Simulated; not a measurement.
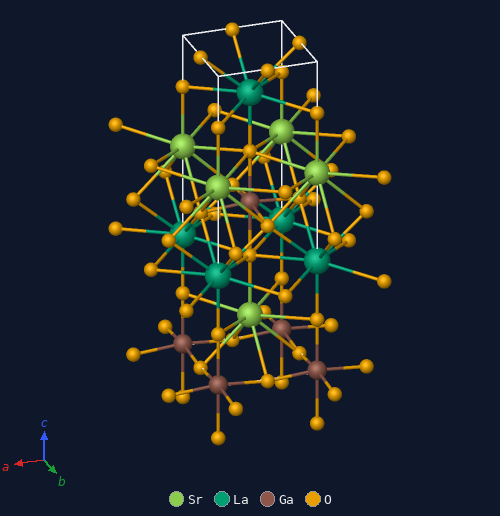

SrLaGaO4, space group I4mm (No. 107), a = 3.839 Å, b = 3.839 Å, c = 12.470 Å, α = 90.00°, β = 90.00°, γ = 90.00°

```json
{"site": "Sr", "Wyckoff": "2a", "x": "0.5000", "y": "0.5000", "z": "0.1421"}
{"site": "La", "Wyckoff": "2a", "x": "0.0000", "y": "0.0000", "z": "0.3585"}
{"site": "Ga", "Wyckoff": "2a", "x": "0.0000", "y": "0.0000", "z": "0.0063"}
{"site": "O1", "Wyckoff": "4b", "x": "0.0000", "y": "0.5000", "z": "0.4946"}
{"site": "O2", "Wyckoff": "2a", "x": "0.5000", "y": "0.5000", "z": "0.3346"}
{"site": "O3", "Wyckoff": "2a", "x": "0.0000", "y": "0.0000", "z": "0.1693"}
```

Source: coordinates from a relaxation with DFT, PBEsol, plane waves, PAW.

Compute the Voronoi cell of each site (no radii): faces and volume.

Answer.
```json
{"site": "Sr", "faces above 1 % of the sphere": "9", "volume (Å³)": "15.18", "solid angle by neighbour (%)": "O 99 Ga 1 La 0 Sr 0"}
{"site": "La", "faces above 1 % of the sphere": "9", "volume (Å³)": "14.50", "solid angle by neighbour (%)": "O 100 Sr 0"}
{"site": "Ga", "faces above 1 % of the sphere": "6", "volume (Å³)": "7.74", "solid angle by neighbour (%)": "O 99 Sr 1"}
{"site": "O1", "faces above 1 % of the sphere": "14", "volume (Å³)": "11.42", "solid angle by neighbour (%)": "Ga 34 O 27 La 20 Sr 18"}
{"site": "O2", "faces above 1 % of the sphere": "14", "volume (Å³)": "15.76", "solid angle by neighbour (%)": "La 42 O 27 Sr 17 Ga 13"}
{"site": "O3", "faces above 1 % of the sphere": "14", "volume (Å³)": "15.90", "solid angle by neighbour (%)": "Sr 45 O 21 La 18 Ga 17"}
```

Weighted by multiplicity the volumes add up to the cell volume, 183.8 Å³.

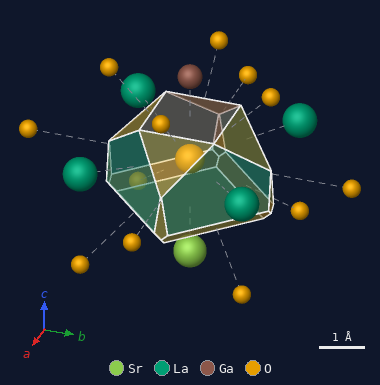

The computed Voronoi cell of O2, with the neighbours that bound it.

Cost: the PBEsol relaxation behind this (7 atoms in its input) took 96 s of wall time on 2 threads of AMD EPYC 7R13 (Zen 3), with a peak memory of 0.63 GiB. The command was `dft run input.yaml --threads 2 --pin off --max-ram 29491MiB --backend cpu --events-out ev --progress --plain --runs-dir out`. The host was shared, and the program was a development build.
